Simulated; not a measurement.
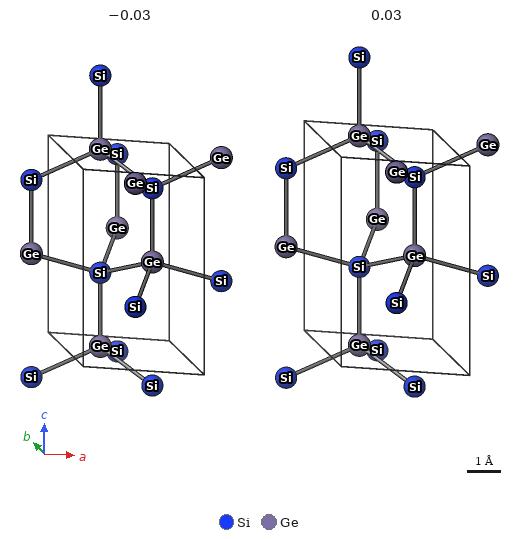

Crystalline SiGe (set up in P6_3mc), under equal strain along all axes (cell held, atoms relaxed), with energies (extrapolated to zero smearing) counted from the relaxed crystal, which is the row at zero. The picture shows the first and the last member. Style: ball-and-stick. Shown: the cell of the calculation, slightly off an axis.

Computed with an electronic-structure code: DFT r2SCAN, scalar-relativistic, plane waves, PAW. (plane-wave cutoff 500 eV; k-point mesh 12 × 12 × 4; occupations gaussian; smearing width 0.02 eV; no spin polarisation; atoms relaxed in a fixed cell; force threshold 0.008 eV/Å)

| strain | energy (meV/atom) | a (Å) | c (Å) | band gap (eV) |
| --- | --- | --- | --- | --- |
| −0.03 | 50.34 | 3.787 | 6.260 | 0.50 |
| −0.02 | ? | ? | ? | ? |
| −0.01 | 5.20 | 3.865 | 6.389 | 0.61 |
| 0.0 | 0.00 | 3.904 | 6.454 | 0.66 |
| 0.01 | 4.89 | 3.943 | 6.518 | 0.68 |
| 0.02 | 18.85 | 3.982 | 6.583 | 0.61 |
| 0.03 | 40.94 | 4.022 | 6.647 | 0.52 |

Estimate the missing row from the others, and compare with the calculation.

A parabola through three neighbouring rows (−0.03, −0.01, 0.0) gives, with Lagrange weights, (0.3333)(50.34) + (1.0000)(5.20) + (−0.3333)(0.00) = 21.98 meV/atom. The calculation gives 21.59 meV/atom (a = 3.826 Å, c = 6.325 Å). The estimate is 0.39 meV/atom too high. For the gap a parabola through the rows −0.03, −0.01, 0.0 gives 0.56 eV, and the calculation 0.56 eV (semilocal gaps, lower than measured ones as a rule). From the first member to the last: Ge–Si 2.338 → 2.489 Å, Ge–Si 2.325 → 2.467 Å.

The whole series:

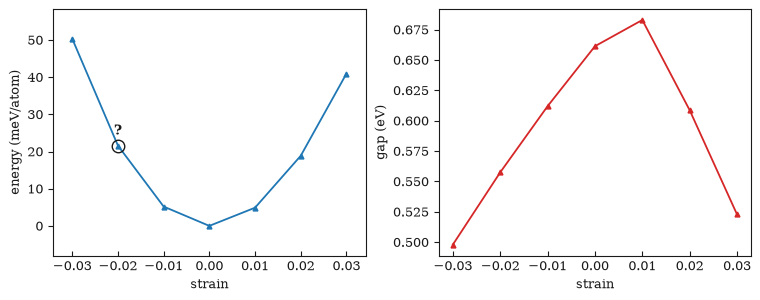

Wall time of the runs with 4 atoms in the input, where recorded: r2SCAN single point, 5.6 s; r2SCAN relaxation (6 runs), 13 to 17 s each. They ran on one thread of AMD EPYC 9R45 (Zen 5). Launch command: `dft run input.yaml --threads 1 --pin off --max-ram 2560MiB --backend cpu --events-out ev --progress --plain --runs-dir out`. Each time covers all that its run computed. The hosts were shared, so the times are rough. The program was a development build.
